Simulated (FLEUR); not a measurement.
**C: 5 runs along one coordinate**

System: C (12 atoms in the cell).
Method: Kohn-Sham DFT of a periodic cell, PBE, all-electron, no spin polarisation (FLEUR MaX-R8.1 (later development tree)).

The 5 runs differ only in the geometry, by an even scaling of the cell at fixed fractional positions. The structure derives from an entry of the Crystallography Open Database.

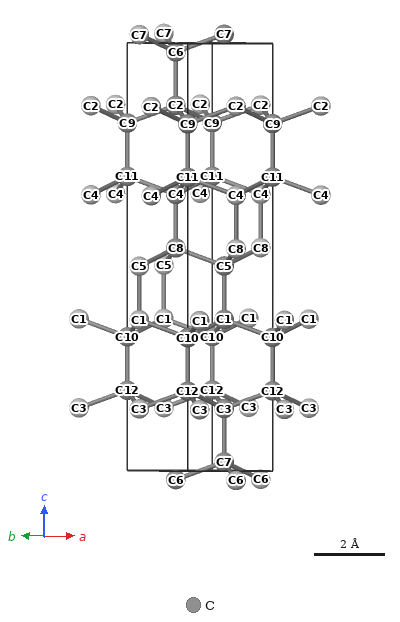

Figure 1. The structure of run 3 (ball-and-stick view of the cell of the calculation, seen at an oblique angle; neighbours outside the cell are drawn fainter; atoms are numbered from 1 in the order of the input).

## Input of run 3
```
<?xml version="1.0" encoding="UTF-8" standalone="no"?>
<fleurInput fleurInputVersion="0.39">
   <comment>
      C                                                                                                   
   </comment>
   <calculationSetup>
      <cutoffs Kmax="3.5" Gmax="17.5" GmaxXC="17.5" numbands="0"/>
      <scfLoop itmax="60" minDistance="0.00001" maxIterBroyd="15" imix="Anderson" alpha="0.05" precondParam="0.0" spinf="2.0" sdNocoIR="T"/>
      <coreElectrons ctail="T" frcor="F" kcrel="0" coretail_lmax="0"/>
      <xcFunctional name="pbe" relativisticCorrections="F"/>
      <magnetism jspins="1"/>
      <soc l_soc="F" theta="0.0" phi="0.0" spav="F"/>
      <expertModes spex="0" secvar="F"/>
      <geometryOptimization l_f="F" forcealpha="1.0" forcemix="BFGS" epsdisp="0.00001" epsforce="0.00001"/>
      <ldaU l_linMix="F" mixParam="0.05" spinf="1.0"/>
   </calculationSetup>
   <cell>
      <bzIntegration valenceElectrons="48.0" mode="hist" fermiSmearingEnergy="0.00183747">
         <kPointListSelection listName="default-1"/>
         <!-- k-points included here -->
         <xi:include xmlns:xi="http://www.w3.org/2001/XInclude" href="kpts.xml"> </xi:include>
      </bzIntegration>
      <!-- symmetry operations included here -->
      <xi:include xmlns:xi="http://www.w3.org/2001/XInclude" href="sym.xml"> </xi:include>
      <bulkLattice scale="1.0000000000">
         <bravaisMatrix>
            <row-1>    4.7660782588536597     0.0000000000000000     0.0000000000000000</row-1>
            <row-2>   -2.3830391294268298     4.1275448486208255     0.0000000000000000</row-2>
            <row-3>    0.0000000000000000     0.0000000000000000    23.3488890777202194</row-3>
         </bravaisMatrix>
      </bulkLattice>
   </cell>
   <atomSpecies>
      <species name="Carbon (C)" element="C" atomicNumber="6">
         <mtSphere radius="1.31" gridPoints="447" logIncrement="0.023"/>
         <atomicCutoffs lmax="5" lnonsphr="3"/>
         <electronConfig flipSpins="F">
            <coreConfig>(1s1/2)</coreConfig>
            <valenceConfig>(2s1/2) (2p1/2) (2p3/2)</valenceConfig>
            <stateOccupation state="(2p1/2)" spinUp="0.333333" spinDown="0.333333"/>
            <stateOccupation state="(2p3/2)" spinUp="0.666667" spinDown="0.666667"/>
         </electronConfig>
         <energyParameters s="2" p="2" d="3" f="4"/>
         <lo type="SCLO" l="0" n="2" eDeriv="2"/>
         <lo type="SCLO" l="1" n="2" eDeriv="2"/>
         <lo type="SCLO" l="2" n="3" eDeriv="2"/>
      </species>
   </atomSpecies>
   <atomGroups>
      <atomGroup species="Carbon (C)">
         <relPos label="                   1">-1.000/3.000 1.000/3.000 .3541700000</relPos>
         <relPos label="                   2">1.000/3.000 -1.000/3.000 -.1458300000</relPos>
         <relPos label="                   3">-1.000/3.000 1.000/3.000 .1458300000</relPos>
         <relPos label="                   4">1.000/3.000 -1.000/3.000 -.3541700000</relPos>
         <force calculate="T" relaxXYZ="TTT"/>
      </atomGroup>
      <atomGroup species="Carbon (C)">
         <relPos label="                   5">-1.000/3.000 1.000/3.000 .4791700000</relPos>
         <relPos label="                   6">1.000/3.000 -1.000/3.000 -.0208300000</relPos>
         <relPos label="                   7">-1.000/3.000 1.000/3.000 .0208300000</relPos>
         <relPos label="                   8">1.000/3.000 -1.000/3.000 -.4791700000</relPos>
         <force calculate="T" relaxXYZ="TTT"/>
      </atomGroup>
      <atomGroup species="Carbon (C)">
         <relPos label="                   9">.0000000000 .0000000000 -3.000/16.000</relPos>
         <relPos label="                  10">.0000000000 .0000000000 5.000/16.000</relPos>
         <relPos label="                  11">.0000000000 .0000000000 -5.000/16.000</relPos>
         <relPos label="                  12">.0000000000 .0000000000 3.000/16.000</relPos>
         <force calculate="T" relaxXYZ="TTT"/>
      </atomGroup>
   </atomGroups>
   <output dos="F" band="F" slice="F">
      <checks vchk="F" cdinf="F"/>
      <bandDOS minEnergy="-.5*Htr" maxEnergy="0.5*Htr" sigma="0.015" storeEVData="T"/>
      <vacuumDOS vacdos="F" integ="F" star="F" nstars="0" locx1="0.0" locy1="0.0" locx2="0.0" locy2="0.0" nstm="0" tworkf="0.0"/>
      <unfoldingBand unfoldBand="F" supercellX="1" supercellY="1" supercellZ="1"/>
      <plotting iplot="0" polar="F">
         <plot TwoD="T" vec1="  1.0  0.0  0.0" vec2="  0.0  1.0  0.0" vec3="  0.0  0.0  1.0" zero="  0.0  0.0  0.0" file="plot"/>
      </plotting>
      <chargeDensitySlicing numkpt="0" minEigenval="0.0" maxEigenval="0.0" nnne="0" pallst="F"/>
      <specialOutput eonly="F"/>
      <moessbauerParams electricFieldGradient="T" isomerShift="T" coreHyperfine="T" valenceHyperfine="T"/>
      <magneticCircularDichroism mcd="F" energyLo="-10.0" energyUp="0.0"/>
   </output>
  <!-- We include the file relax.xml here to enable relaxations (see documentation) -->
  <xi:include xmlns:xi="http://www.w3.org/2001/XInclude" href="relax.xml"> <xi:fallback/> </xi:include>
</fleurInput>
```

Command:
```bash
inpgen -f crystal.txt -profile veryFastHighL; fleur_MPI
```

Run 4 has the same physical settings and fractional positions; its lattice vectors (Å) are:
```
   2.555289    0.000000    0.000000
  -1.277645    2.212945    0.000000
   0.000000    0.000000   12.518294
```

## Results, with one run withheld

| run | volume per atom (Å³) | free energy per atom, from the lowest run given (meV) | gap on the mesh (eV) |
| --- | --- | --- | --- |
| 1 | 5.332 | 35.70 | 4.58 |
| 2 | 5.445 | 17.39 | 4.51 |
| 3 | 5.672 | 0.00 | 4.37 |
| 4 | 5.899 | ? | ? |
| 5 | 6.012 | 18.81 | 4.19 |

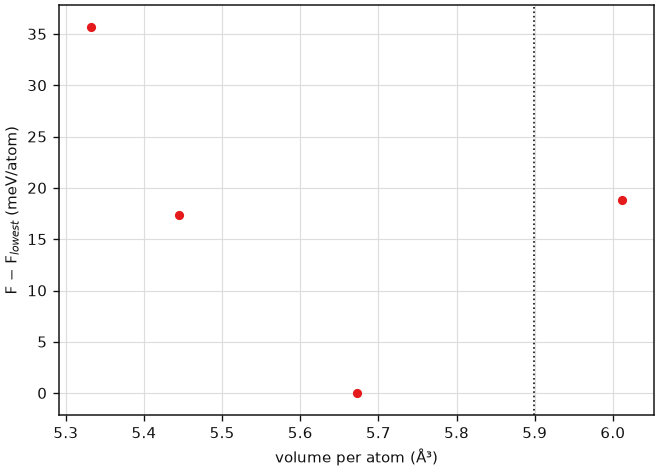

Figure 2. Free energy per atom of the runs given; the dotted line marks run 4.

Estimate the energy of run 4 from the others.

A quadratic polynomial in V^(−2/3) (the Birch–Murnaghan form), fitted to the 4 runs given, misses them by at most 0.40 meV per atom. With x = V^(−2/3) − 0.31690 Å⁻², it reads F = 2.4349 + 1304.6 x + 1.6846e+05 x² (meV per atom). At run 4 it gives 7.53 meV per atom, and the run itself gives 9.33. The fit has its minimum at 5.710 Å³ per atom, where V d²F/dV² gives 412 GPa. Cell shape and fractional positions are held, so this is the stiffness under even scaling; the relaxed bulk modulus wasn't computed. The gap on the mesh goes, without turning, from 4.58 eV in run 1 to 4.19 eV in run 5; run 4 has 4.25 eV. These are gaps of this functional on this mesh, which can miss the band edges; they aren't the measured gap.

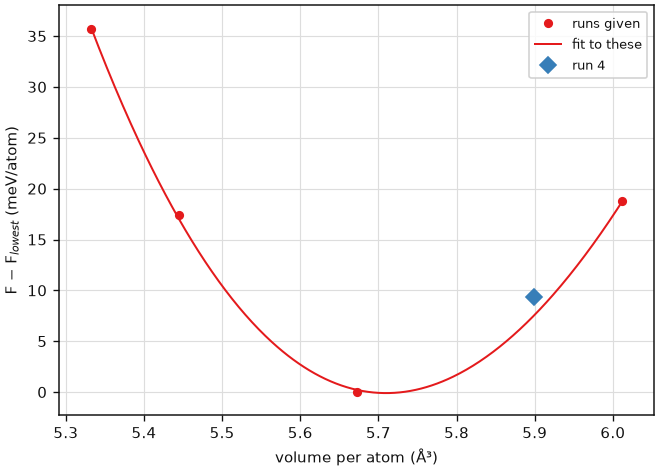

Figure 3. The fit and the withheld run.

## Output (run 4)
```
Welcome to FLEUR        (www.flapw.de)
      MaX-Release 8.1          (www.max-centre.eu)

 ========== k-point set info ==========
 Selected k-point list: default-1
 k-point list type: mesh
 12 x 12 x 3
 Number of k points: 38

 ------------Calculation Setup---------------------------
 Number of MPI-tasks      :            1
 Number of PE/node        :            1
 Number of OMP-threads    :            1
 Most efficient MPI parallelization for:
           1           2          19          38
 Additional eigenvalue parallelization possible
 Number of basis functions:          542
 Approximate size of matrices (H+S) per k-point:         0.004 GB
 --------------------------------------------------------

 Iteration:     1   Distance:      23.69751547 me/bohr^3

 Iteration:     2   Distance:      22.38941851 me/bohr^3

 Iteration:     3   Distance:       3.23889023 me/bohr^3

 Iteration:     4   Distance:       2.11314285 me/bohr^3

 Iteration:     5   Distance:       0.35428182 me/bohr^3

 Iteration:     6   Distance:       0.16770469 me/bohr^3

 Iteration:     7   Distance:       0.60616167 me/bohr^3

 Iteration:     8   Distance:       0.03224463 me/bohr^3

 Iteration:     9   Distance:       0.03516645 me/bohr^3

 Iteration:    10   Distance:       0.02849052 me/bohr^3

 Iteration:    11   Distance:       0.00674464 me/bohr^3

 Iteration:    12   Distance:       0.00014944 me/bohr^3

 Iteration:    13   Distance:       0.00028955 me/bohr^3

 Iteration:    14   Distance:       0.00001096 me/bohr^3

 Iteration:    15   Distance:       0.00000743 me/bohr^3

 ********************************************************************
 Run finished successfully
 Stop message:
   all done
 ********************************************************************
```

Run times: 5 timed runs behind this (PBE equation of state; inputs of 12 atoms) took 40 to 53 s of wall time each (median 44 s), on one thread of Arm Neoverse V1. The hosts were shared with other jobs.
